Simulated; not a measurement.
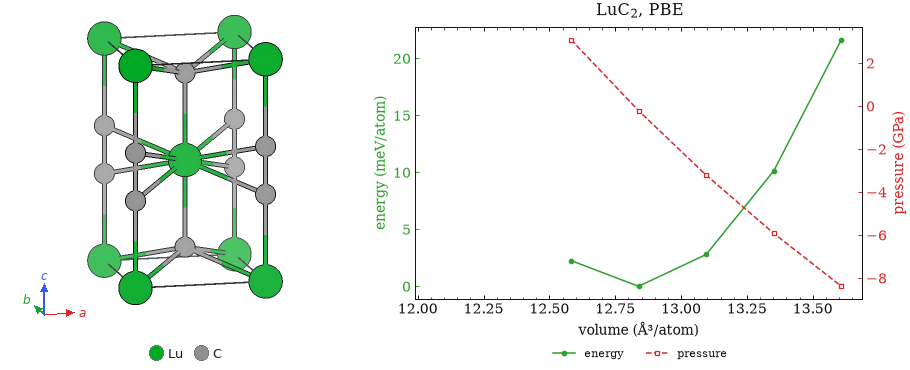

Plotted: energy and pressure against volume for LuC₂, space group I4/mmm (No. 139). The conventional cell is drawn beside the plot.

Cell as given: a = 3.941 Å, b = 3.941 Å, c = 3.941 Å, α = 126.20°, β = 126.20°, γ = 79.55°; 3 atoms.

How it was computed, with an electronic-structure code: plane-wave DFT, no spin polarisation; energies at scaled volumes of the given cell, shape and fractions fixed, counted from the fit's minimum, third-order Birch-Murnaghan fit. Level: PBE.

k mesh 10×10×10; occupations Fermi–Dirac; smearing width 0.05 eV; potentials built-in PAW; wave cutoff 420 eV; density cutoff 1680 eV.

The points at volume 12.07 Å³/atom and 12.32 Å³/atom are left out of the plot. What values does the calculation give there?

```csv
volume (Å³/atom),energy (meV/atom),pressure (GPa)
12.07,24.04,10.75
12.32,10.09,6.73
```

Keep in mind: the atomic fractions, and in a volume scan the shape, are frozen while scaling, which makes layered, chain and framework solids too stiff.

The PBE equation of state behind this (3 atoms in its input) took 27 s on 2 threads of Arm Neoverse V1. The host was shared, and the program was a development build.
